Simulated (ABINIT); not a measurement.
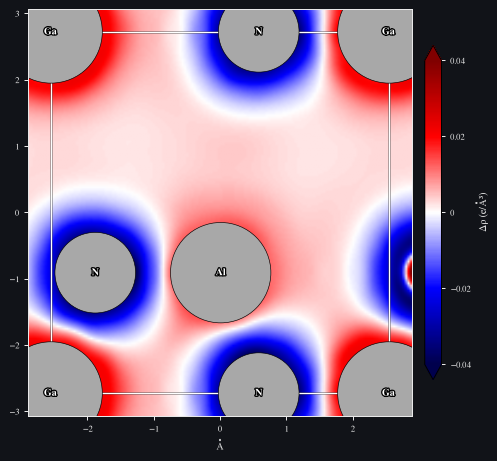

AlGaN2. Difference of the valence pseudo-densities of two functionals at the same geometry, on the (110) plane of the calculation cell: LDA less r2SCAN.

Space group P3m1; a cell that goes back to a database of computed crystals (as listed there, or changed since), not necessarily the ambient phase.

Both computed with ABINIT (plane waves, PAW), on the same k-point mesh. Grey discs cover the atomic cores.

```
Ga Al N
1.0
     3.14528    0.00000    0.00000
    -1.57264    2.72389    0.00000
     0.00000    0.00000    5.09689
Ga Al N
1 1 2
Direct
  0.66667 0.33333 0.49717
  0.00000 0.00000 0.99926
  0.00000 0.00000 0.62816
  0.66667 0.33333 0.11180
```

Q: What does the difference map show?

A: Against r2SCAN, LDA gives more density around Ga (+0.013 e/Å³ on average at 1.0 Å from the nucleus), more density around Al (+0.005 e/Å³ on average at 1.0 Å from the nucleus), less density around N (−0.022 e/Å³ on average at 0.8 Å from the nucleus), more density in the space between the atoms (+0.002 e/Å³ on average) and a change of −0.008 e/Å³ at the midpoint of Al–N.

Wall times with 4 atoms in the input: LDA band structure, 98 s; r2SCAN band structure, 6.1 min. They ran on one thread of Arm Neoverse V2. Launch command: `abinit run.abi > log 2>&1`. Each time covers all that its run computed. The hosts were shared with other jobs, which can slow a run.
